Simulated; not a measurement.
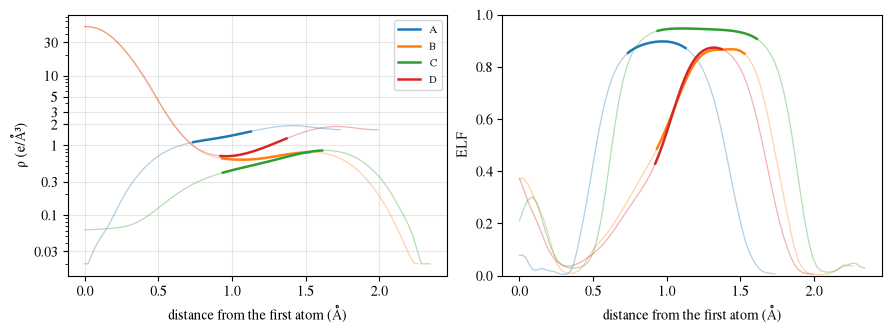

Figure. Al8Ga8P16C (cell charge +3, with a compensating background) (cell with a defect). Valence charge density (pseudo) and ELF along straight lines between neighbouring atoms. Thin, pale parts lie inside the atomic spheres.

Spin-polarised.

Computed with an electronic-structure code, DFT PBE, scalar-relativistic, plane waves, PAW.

Core electrons are frozen (PAW), and the valence fields are smoothed inside the atomic spheres.

Input

```
crystal:
  lattice:
    - [0.0, -7.7921502988, 5.5019999418]
    - [0.0, 7.7921502988, 5.5019999418]
    - [-7.7921502988, 0.0, -5.5019999418]
  atoms:
    - { symbol: Al, position: [0.4887283411, 0.2488957989, 0.2557087238] }
    - { symbol: Al, position: [0.2231316838, 0.4803906402, 0.2308552725] }
    - { symbol: Al, position: [0.7479073346, -0.0054698255, 0.2318972457] }
    - { symbol: Al, position: [0.0076999972, 0.7649236861, 0.2586567023] }
    - { symbol: Al, position: [0.748471803, 0.4819400346, 0.7450657834] }
    - { symbol: Al, position: [0.993733439, 0.2285203713, 0.7226523817], spin: 0.091 }
    - { symbol: Al, position: [0.5012381016, 0.7259635839, 0.731999655], spin: 0.091 }
    - { symbol: Al, position: [0.2732865917, 0.0056810733, 0.7557447215] }
    - { symbol: Ga, position: [0.4999161133, -0.0177341885, 0.4744598893], spin: 0.091 }
    - { symbol: Ga, position: [0.2481846798, 0.2458579044, 0.4961209256] }
    - { symbol: Ga, position: [0.7452048048, 0.7418268451, 0.4918641732], spin: 0.091 }
    - { symbol: Ga, position: [0.0094867036, 0.5093258157, 0.5168554756] }
    - { symbol: Ga, position: [0.7479765975, 0.3264268745, 1.0736286125], spin: 0.091 }
    - { symbol: Ga, position: [0.9919938165, 0.9667983983, 0.9781324568], spin: 0.091 }
    - { symbol: Ga, position: [0.4869074245, 0.5052767237, 0.9983283496] }
    - { symbol: Ga, position: [0.248197015, 0.7458651502, 0.9961241285] }
    - { symbol: P, position: [0.2573830582, -0.0021876159, -0.0035042634] }
    - { symbol: P, position: [-0.0344961002, 0.2050453785, -0.0444331443], spin: 0.091 }
    - { symbol: P, position: [0.493939675, 0.7509232632, -0.0139650204] }
    - { symbol: P, position: [0.7480772292, 0.5324052381, 0.0091456933] }
    - { symbol: P, position: [0.4945860644, 0.2367416748, 0.5010072809] }
    - { symbol: P, position: [0.7476277724, -0.0168276, 0.4784295291], spin: 0.091 }
    - { symbol: P, position: [0.2407641323, 0.4898361912, 0.4882145705] }
    - { symbol: P, position: [0.0136585036, 0.7560900778, 0.5064281093] }
    - { symbol: P, position: [0.748348749, 0.2590266724, 0.2827169426] }
    - { symbol: P, position: [0.4827895776, 0.4907266266, 0.2409506223] }
    - { symbol: P, position: [1.0018003083, 1.0043339584, 0.2406216603] }
    - { symbol: P, position: [0.2390148167, 0.7370366905, 0.2388834883] }
    - { symbol: P, position: [1.0024276742, 0.4900193381, 0.755462194] }
    - { symbol: P, position: [0.2556066451, 0.2453850073, 0.747539855] }
    - { symbol: P, position: [0.7432017444, 0.7195491198, 0.7292125919], spin: 0.091 }
    - { symbol: P, position: [0.5359414138, 0.9912994894, 0.739338877], spin: 0.091 }
    - { symbol: C, position: [0.746709281, 0.1516264058, 0.9017275353], spin: 0.091 }
  host:
    lattice:
      - [3.8960751494, 0.0, 0.0]
      - [0.0, 3.8960751494, 0.0]
      - [0.0, 0.0, 5.5019999418]
    atoms:
      - { symbol: Al, position: [0.5, 0.5, 0.5] }
      - { symbol: Ga, position: [0.0, 0.0, 0.0] }
      - { symbol: P, position: [0.0, 0.5, 0.2511565517] }
      - { symbol: P, position: [0.5, 0.0, 0.7488434483] }
total_charge: 3
basis:
  ecutwfc: 420
  xc_grid: 2
kpoints:
  mp_grid: { grid: [2, 2, 2], shift: [0.5, 0.5, 0.5] }
hamiltonian:
  xc: pbe
scf:
  occupations: { method: gaussian, width: 0.01 }
output:
  forces: true
  stress: false
  eigenvalues: true
  populations: true
  charged_corrections:
    defect_position: [0.75, 0.0, 0.75]
    epsilon: [[11.5754, 0.0, 0.0], [0.0, 11.5754, 0.0], [0.0, 0.0, 11.6347]]
  write_density: true
  write_potential: true
  elf: true
  volumetric_format: npy
magnetization:
  spin_polarized: true
relax:
  adjacent_minimum: "off"
  f_tol: 0.025
  max_steps: 45
```

Launched as:

```sh
dft run input.yaml --threads 4 --pin off --max-ram 10240MiB --backend cpu --events-out ev --progress --plain --runs-dir out
```

The fields are those of the run's last geometry, not of the input's.

> Which curve belongs to which contact (Al–P, Ga–C, Ga–P and P–C)? The first atom named is at distance zero.

Curve A: P–C (1.73 Å): ρ is about 1.2 e/Å³ halfway; the ELF peaks at about 0.90 between the atoms. Curve B: Ga–P (2.26 Å): the density is about 0.63 e/Å³ at the midpoint; the ELF peaks at about 0.85 in the valence shell of P, 0.8 Å from its nucleus, and is about 0.75 at the midpoint. Curve C: Al–P (2.34 Å): ρ at the midpoint is about 0.54 e/Å³; the ELF peaks at about 0.95 between the atoms. Curve D: Ga–C (1.99 Å): ρ is about 0.7 e/Å³ halfway; the ELF peaks at about 0.85 in the valence shell of C, 0.7 Å from its nucleus, and is about 0.55 at the midpoint.

The PBE relaxation behind this (33 atoms in its input) took 3.2 min of wall time on 4 threads of Intel Xeon Platinum 8488C (Sapphire Rapids), with a peak memory of 2.2 GiB. The machine was shared, so the time is rough. The program was a development build.
